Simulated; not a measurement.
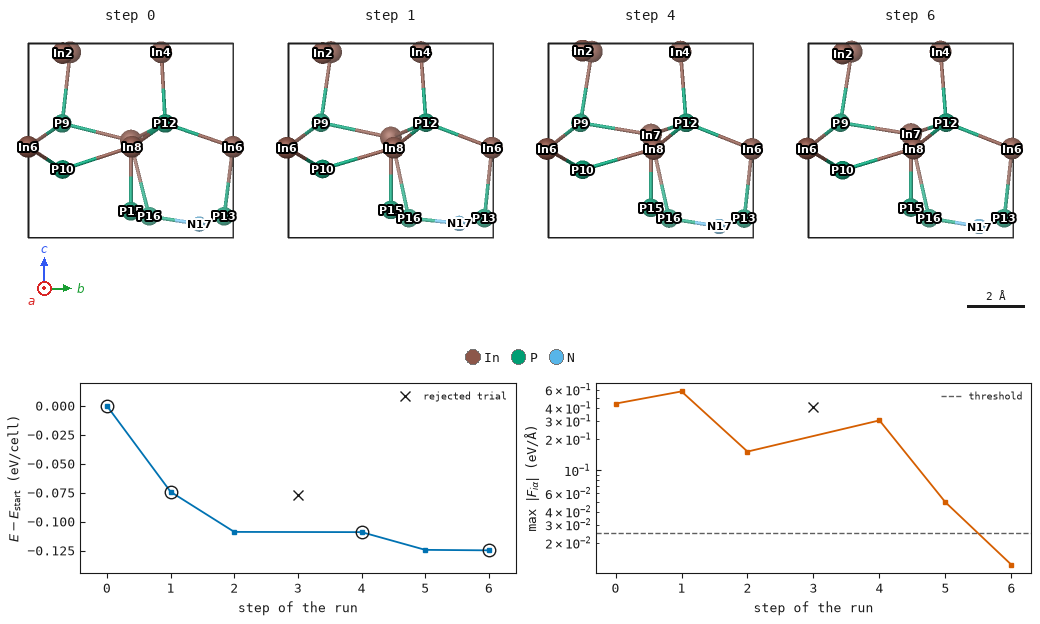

Frames of a relaxation of a defect cell of composition In₈P₈N (cell charge −2) (coarse preliminary run), marked on the history of the run. Style: ball-and-stick. Shown: the cell of the calculation, reduced to other axes (origin shifted), along the a axis. Lengths and directions refer to the drawn axes.

Case: N interstitial, charge -2, atoms relaxed at the host's cell.

These are results of an electronic-structure code, DFT PBE, scalar-relativistic, plane waves, PAW, not measurements. (plane-wave cutoff 420 eV; k-point mesh 1 × 1 × 1; occupations gaussian; smearing width 0.01 eV; collinear spin; atoms relaxed in a fixed cell; force threshold 0.025 eV/Å; at most 45 steps)

Question: Describe the path.

Answer: An In atom moves most: 0.23 Å along +c. Largest moves by element: In 0.23 Å, P 0.13 Å, N 0.09 Å. The cell stays as it was. Near-neighbour distances that change, for instance: In–P 2.512 → 2.611 Å, In–P 2.587 → 2.639 Å, In–P 2.546 → 2.517 Å, In–P 2.519 → 2.538 Å. Among the angles between lasting bonds that change: In–P–In 97.6° → 90.2°, P–In–P 126.5° → 131.8°, P–In–P 104.0° → 99.2°. Over 5 accepted moves (6 points after the start) the energy falls by 0.125 eV per cell of the calculation. Largest force component: 0.44 eV/Å at the start, 0.012 eV/Å at the end. The line search rejected the trial step at point 3 of the run, counted from 0. From step 0 to 1: an In atom moves most (0.11 Å), energy −74.2 meV per cell of the calculation. From step 1 to 4: the N atom moves most (0.11 Å), energy −34.8 meV per cell of the calculation. From step 4 to 6: an In atom moves most (0.10 Å), energy −15.7 meV per cell of the calculation.

Limits of the set-up: the periodic images lie only 6.9 Å apart, so the values are limited by the cell's size; the cell is charged, on a uniform background, and energies carry no finite-size correction.

Run time: the PBE relaxation behind this (17 atoms in its input) took 67 s of wall time on 4 threads of Intel Xeon at 2.5 GHz (Skylake/Cascade Lake), with a peak memory of 0.69 GiB. Command: `dft run input.yaml --threads 4 --pin off --max-ram 10240MiB --backend cpu --events-out ev --progress --plain --runs-dir out`. The machine was shared with other jobs. The program was a development build.
